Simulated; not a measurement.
**Band-structure calculation of TiO$_{2}$ (part 1 of 2)**

TiO$_{2}$ (I4₁/amd, 6 atoms in the cell), computed with DFT PBE+U, scalar-relativistic, plane waves, PAW, Ueff = 4 eV on Ti d, spin-polarised.

The structure derives from an entry of the Crystallography Open Database.

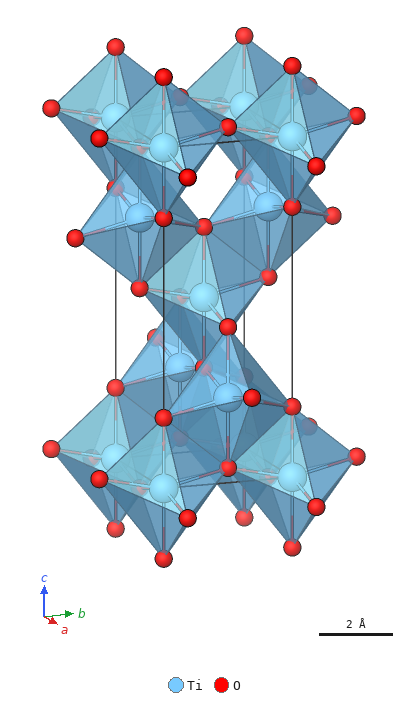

**Figure 1.** The structure as given in the input (polyhedral view of the cell 2 times as large as that of the calculation, set on its symmetry axes, seen slightly off an axis; polyhedra are completed across the faces of the cell).

**Summary**

```tsv
quantity	value
outcome	converged
space group (tolerance 0.01 Å)	I4₁/amd (141)
electrons treated	48
free energy	−7270.8397 eV
Fermi energy	8.599 eV
gap on the k-point mesh	2.63 eV
gap on the band path	2.62 eV
net moment of the cell	0.00 μB
integrated absolute moment	0.00 μB
pressure	3.18 GPa
largest force (length of the vector)	0.042 eV/Å
hardware	2 threads of Intel Xeon (Granite Rapids), 192 GiB of memory available, shared host
wall time	55 s (CPU time 1.8 min)
peak memory	1.2 GiB
```

**Remarks**

The electronic state found may not be the lowest one. Warnings of the run: starting moments were lost or changed.

**The input**
```yaml
crystal:
  lattice:
    - [-1.8996082674, 1.8996082674, 4.8485069703]
    - [1.8996082674, -1.8996082674, 4.8485069703]
    - [1.8996082674, 1.8996082674, -4.8485069703]
  atoms:
    - { symbol: Ti, position: [0.0, 0.0, 0.0], spin: 1.0 }
    - { symbol: Ti, position: [0.75, 0.25, 0.5], spin: 1.0 }
    - { symbol: O, position: [0.2064947456, 0.2064947456, 0.0] }
    - { symbol: O, position: [0.9564947456, 0.4564947456, 0.5] }
    - { symbol: O, position: [0.5435052544, 0.0435052544, 0.5] }
    - { symbol: O, position: [0.7935052544, 0.7935052544, 0.0] }
basis:
  ecutwfc: 420
kpoints:
  mp_grid: { grid: [10, 10, 10] }
  band_path:
    path:
      - [[0.0, 0.0, 0.0], [0.0, 0.0, 0.5], [0.25, 0.25, 0.25], [0.0, 0.5, 0.0], [0.0, 0.0, 0.0], [0.5, 0.5, -0.5], [0.28837532, 0.71162468, -0.28837532]]
      - [[-0.28837532, 0.28837532, 0.28837532], [0.0, 0.0, 0.0]]
      - [[0.0, 0.0, 0.5], [-0.07675065, 0.07675065, 0.5]]
      - [[0.5, 0.5, -0.07675065], [0.5, 0.5, -0.5]]
    npoints: 14
hamiltonian:
  xc: pbe
  hubbard: { sites: [{ species: Ti, l: d, u_eff: 4.0 }] }
scf:
  occupations: { method: gaussian, width: 0.02 }
  n_extra_bands: 15
output:
  forces: true
  stress: true
  eigenvalues: true
  populations: true
  dos: { projected: true, de: 0.02, nscf_kmesh: { grid: [15, 15, 15] } }
  bader: true
  write_density: true
  write_potential: true
  elf: true
  volumetric_format: npy
magnetization:
  spin_polarized: true
```

Launch command:
```bash
dft run input.yaml --threads 2 --pin off --max-ram 5120MiB --backend cpu --events-out ev --progress --plain --runs-dir out
```

**The program's output**
```
Ti: projections on atomic orbitals take those of the free atom [Ne] 3s2 3p6 3d2 4s2, of charge +0.00 (hamiltonian.pseudopotentials.projection_atoms); the dataset's partial waves leave at most 4.1e-7 of an orbital's norm unspanned inside its sphere
O: projections on atomic orbitals take those of the free atom [He] 2s2 2p4, of charge +0.00 (hamiltonian.pseudopotentials.projection_atoms); the dataset's partial waves leave at most 1.9e-8 of an orbital's norm unspanned inside its sphere
scf.n_extra_bands = 15 over 24 filled bands (N_el = 48.0): the run solves 39 bands
Engine: dft, x86_64-unknown-linux-gnu
Pseudopotentials: kind: paw
Pseudopotential: Ti, paw, valence charge 12, recommended cutoff 420 eV (normal), Ti.paw
Pseudopotential: O, paw, valence charge 6, recommended cutoff 420 eV (normal), O.paw
Functional definition: PBE
  parameter kappa = 0.804
  parameter beta = 0.06672455060314922
  exchange = pbe_x(kappa = kappa, mu = beta*pi^2/3)
  correlation = pbe_c(beta = beta)
Crystal: 6 atoms, lattice volume = 69.984 Å³
Basis set: ecut = 420 eV, 1365 PW (Γ), exchange–correlation on 80×80×80 points (8 copies of the dense FFT grid, shifted against one another)
Bands: 39, of which v1, the nominal top of the filled ones, is band 24 counted from 1 (23 counted from 0)
Symmetry: 16 space group operations
Space group: I41/amd (ITA 141), of the structure as read, at distance tolerance 4.1e-5 Å
Magnetic group: BNS 141.551 (UNI 1211), of the structure as read, at distance tolerance 4.1e-5 Å
k-points: 102 of 1000
Non-local potential: Ti, projectors of the file, l = 0: 3, l = 1: 2, l = 2: 3, l = 3: 1
Non-local potential: O, projectors of the file, l = 0: 2, l = 1: 2, l = 2: 1
PAW form: soft (Blöchl's): semilocal exchange-correlation on the pseudo side does not see the compensation charge
PAW one-centre angular grid: Ti, 590 points (default); XC on 64 Gauss nodes
PAW one-centre angular grid: O, 110 points (default); XC on 64 Gauss nodes
Initial density: superposition of atomic densities (chi_scale 0.1, normalization cell, long waves kept (reshape's long-wave potential 0.00 eV rms))
Starting moments: Σ|m| = 2 μB on 2 of 6 sites
Initial wavefunctions: pseudopotential atomic-orbital guess
Functional: x = pbe(κ = 0.804, μ = 0.2195149727645171), c = pbe(β = 0.06672455060314922)
SCF iter   1: F=—  HF=-7271.065633 eV  |F-HF|=—  |Δ(HF+E_count)|=         —  Δρ=6.50e-2 (↑6.50e-2 ↓5.63e-2)  dr2=6.02e0  dr2_m=1.09e0  M=0.000 μB ∫|m|=0.711 μB  β_m=0.30  ethr=3.10e-3  ⟨swp⟩=6.1  Hψ=28521  notcnv=0  defer=252
preconditioner: auto → Resta (q_TF=auto, 2.562 Å⁻¹)  ε∞=4.2  [insulator: Δε(μ)=2.723 eV  Ē_g=14.067 eV  σ=0.020 eV  W_gap=1.00  n_scr=22 (ndim 8)  ℏωp=25.1 eV  f_vac=0.000  D(μ)=0.00/eV (n_scr^D=0)  ε∞_Penn≈4.2]
spin=Collinear: Resta preconditioning applied to the charge; magnetization (m = ρ↑ − ρ↓) channel mixes plain (no charge-response kernel on spin).
SCF iter   2: F=—  HF=-7270.448332 eV  |F-HF|=—  |Δ(HF+E_count)|=   6.17e-1  Δρ=3.69e-2 (↑3.27e-2 ↓3.69e-2)  dr2=1.03e0  dr2_m=5.19e-1  M=0.000 μB ∫|m|=0.738 μB  β_m=0.30  ethr=3.10e-3  ⟨swp⟩=2.8  Hψ=13954  notcnv=0  defer=1713
SCF iter   3: F=—  HF=-7270.572140 eV  |F-HF|=—  |Δ(HF+E_count)|=   1.24e-1  Δρ=2.75e-2 (↑2.28e-2 ↓2.75e-2)  dr2=4.50e-1  dr2_m=2.80e-1  M=0.000 μB ∫|m|=0.643 μB  β_m=0.30  ethr=2.16e-3  ⟨swp⟩=1.9  Hψ=8118  notcnv=0  defer=1713
SCF iter   4: F=—  HF=-7270.673803 eV  |F-HF|=—  |Δ(HF+E_count)|=   1.02e-1  Δρ=1.95e-2 (↑1.95e-2 ↓1.35e-2)  dr2=4.29e-2  dr2_m=1.69e-1  M=0.000 μB ∫|m|=0.494 μB  β_m=0.30  ethr=9.38e-4  ⟨swp⟩=2.0  Hψ=10074  notcnv=0  defer=1713
SCF iter   5: F=—  HF=-7270.733908 eV  |F-HF|=—  |Δ(HF+E_count)|=   6.01e-2  Δρ=1.31e-2 (↑1.31e-2 ↓1.18e-2)  dr2=1.05e-2  dr2_m=9.54e-2  M=0.000 μB ∫|m|=0.421 μB  β_m=0.30  ethr=8.93e-5  ⟨swp⟩=2.2  Hψ=11221  notcnv=0  defer=1687
SCF iter   6: F=—  HF=-7270.779854 eV  |F-HF|=—  |Δ(HF+E_count)|=   4.59e-2  Δρ=9.71e-3 (↑9.20e-3 ↓9.71e-3)  dr2=1.68e-3  dr2_m=5.68e-2  M=0.000 μB ∫|m|=0.351 μB  β_m=0.30  ethr=2.19e-5  ⟨swp⟩=2.3  Hψ=12376  notcnv=0  defer=1686
SCF iter   7: F=—  HF=-7270.803247 eV  |F-HF|=—  |Δ(HF+E_count)|=   2.34e-2  Δρ=7.46e-3 (↑7.27e-3 ↓7.46e-3)  dr2=2.87e-4  dr2_m=3.47e-2  M=0.000 μB ∫|m|=0.292 μB  β_m=0.30  ethr=3.51e-6  ⟨swp⟩=2.2  Hψ=11340  notcnv=0  defer=1686
Mixer restart at iter 7: flushing history
spin-set hold released at iteration 7 (site moments contracting): the magnetisation degrees of freedom join the quasi-Newton model from the next iteration; the mixer history was flushed
SCF iter   8: F=—  HF=-7270.816581 eV  |F-HF|=—  |Δ(HF+E_count)|=   1.33e-2  Δρ=5.88e-3 (↑5.77e-3 ↓5.88e-3)  dr2=1.81e-4  dr2_m=2.17e-2  M=0.000 μB ∫|m|=0.243 μB  β_m=0.61  ethr=5.98e-7  ⟨swp⟩=2.3  Hψ=10884  notcnv=0  defer=1685
SCF iter   9: F=—  HF=-7270.838758 eV  |F-HF|=—  |Δ(HF+E_count)|=   2.22e-2  Δρ=1.40e-3 (↑1.25e-3 ↓1.40e-3)  dr2=3.85e-5  dr2_m=1.12e-3  M=0.000 μB ∫|m|=0.061 μB  β_m=0.82  ethr=3.76e-7  ⟨swp⟩=3.2  Hψ=15279  notcnv=0  defer=1685
SCF iter  10: F=—  HF=-7270.839794 eV  |F-HF|=—  |Δ(HF+E_count)|=   1.04e-3  Δρ=5.27e-4 (↑5.27e-4 ↓2.64e-4)  dr2=3.97e-4  dr2_m=1.89e-5  M=0.000 μB ∫|m|=0.007 μB  β_m=0.68  ethr=8.01e-8  ⟨swp⟩=3.0  Hψ=15270  notcnv=0  defer=1685
SCF iter  11: F=—  HF=-7270.839758 eV  |F-HF|=—  |Δ(HF+E_count)|=   3.53e-5  Δρ=3.69e-4 (↑1.68e-4 ↓3.69e-4)  dr2=1.71e-4  dr2_m=8.80e-6  M=0.000 μB ∫|m|=0.005 μB  β_m=0.55  ethr=8.01e-8  ⟨swp⟩=2.9  Hψ=13617  notcnv=0  defer=1685
SCF iter  12: F=—  HF=-7270.839733 eV  |F-HF|=—  |Δ(HF+E_count)|=   2.56e-5  Δρ=5.55e-5 (↑2.34e-5 ↓5.55e-5)  dr2=2.36e-6  dr2_m=3.86e-7  M=0.000 μB ∫|m|=0.001 μB  β_m=0.72  ethr=8.01e-8  ⟨swp⟩=2.6  Hψ=11380  notcnv=0  defer=1685
iter 13 did not close the SCF: its close was put off for a magnetic moment that had not settled (scf_convergence_deferred on its scf_iter line)
SCF iter  13: F=-7270.839733 eV  HF=-7270.839733 eV  |F-HF|=1.11e-8  |Δ(HF+E_count)|=   2.25e-7  Δρ=8.94e-6 (↑4.60e-6 ↓8.94e-6)  dr2=5.09e-8  dr2_m=1.20e-8  M=0.000 μB ∫|m|=0.000 μB  β_m=0.80  ethr=2.08e-10  ⟨swp⟩=13.2  Hψ=54905  notcnv=0
iter 14 did not close the SCF: its close was put off for a magnetic moment that had not settled (scf_convergence_deferred on its scf_iter line)
SCF iter  14: F=-7270.839733 eV  HF=-7270.839733 eV  |F-HF|=4.81e-10  |Δ(HF+E_count)|=   1.69e-8  Δρ=1.02e-6 (↑1.02e-6 ↓7.31e-7)  dr2=1.46e-9  dr2_m=1.79e-10  M=0.000 μB ∫|m|=0.000 μB  β_m=0.90  ethr=1.06e-10  ⟨swp⟩=6.0  Hψ=35643  notcnv=0
SCF iter  15: F=-7270.839733 eV  HF=-7270.839733 eV  |F-HF|=5.18e-11  |Δ(HF+E_count)|=  3.93e-10  Δρ=2.11e-7 (↑2.11e-7 ↓1.57e-7)  dr2=8.07e-11  dr2_m=3.41e-12  M=0.000 μB ∫|m|=0.000 μB  ethr=3.05e-12  ⟨swp⟩=4.4  Hψ=30931  notcnv=0
SCF 1 converged in 15 iterations: F = -7270.839733 eV  dr2 = 8.07e-11
  greatest PAW one-centre occupation: 0.999 electrons in one spin orbital (limit 2), on the Ti atom at site 1 (counted from 0), in its partial waves of l = 0
```

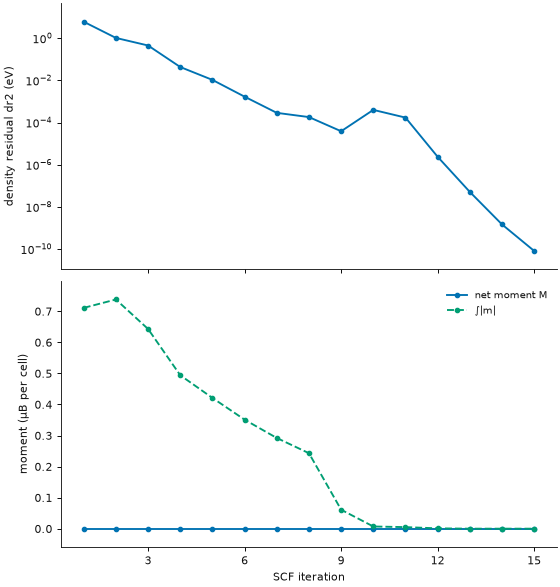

**Figure 2.** Convergence of the self-consistent field: density residual dr2 and magnetic moment against the SCF iteration. The residual comes down, with one marked jump up, by a factor of about 10, at step 10. The net moment stays at 0.0 μB per cell, and ∫|m| falls to zero.

```
WARN: the starting moments were not kept: the SCF closed with an absolute magnetisation of 2.2e-6 μB, where they sum to 2 μB in size (2 sites). That is at most 0.1 of that sum. Measured as dr2_m measures the in/out step, that magnetisation stands 1.0e-12 eV from none, at or under the dr2_threshold of 1.0e-7 eV: it is no larger than a step whose dr2_m would equal this threshold. The system may hold no moment; this SCF shows only that its start led to no more than that. To try another start: raise the starting moments (crystal.atoms[].spin, magnetization.per_species, magnetization.initial_magnetization, or on a non-collinear deck that types none of these the spinor_matrix: blocks that start its atoms; where the total moment is fixed, keep their sum and leave initial_magnetization as it is; typed ones take the place of any that the run laid by itself, positive ones on a crystal's lanthanoids without a Hubbard term where scf.initial_density.shell_occupations: [] is typed) or, if the notice of its spin-set hold's release reads "site moments contracting" or "site moments show no strong build", lengthen the hold (scf.mixing.spin_hold: { on: { confirm: 4 } }). Each may lead to a state that holds a moment. A second SCF, from the converged charge density, with the starting moments and any scf.initial_density.shell_occupations laid on it anew, would have followed, and was not run: the deck does not ask for one (magnetization.retry_lost_moments is false, the default). To let it run, set magnetization.retry_lost_moments: true and run the deck again, where that key's refused combinations let it; where memory then withholds it, that run's warning says so.
NSCF: frozen V_eff on 130 k-points
NSCF: frozen V_eff on 288 k-points
SCF converged after 15 iterations
Magnetization: 0.0000 μB (24.0000 up, 24.0000 down)
Absolute magnetization: 0.0000 μB (∫|ρ↑−ρ↓|, with the PAW one-centre terms)
Spin contamination: 0.0000 ħ² per cell (⟨S²⟩ above its minimum at these occupations)
```
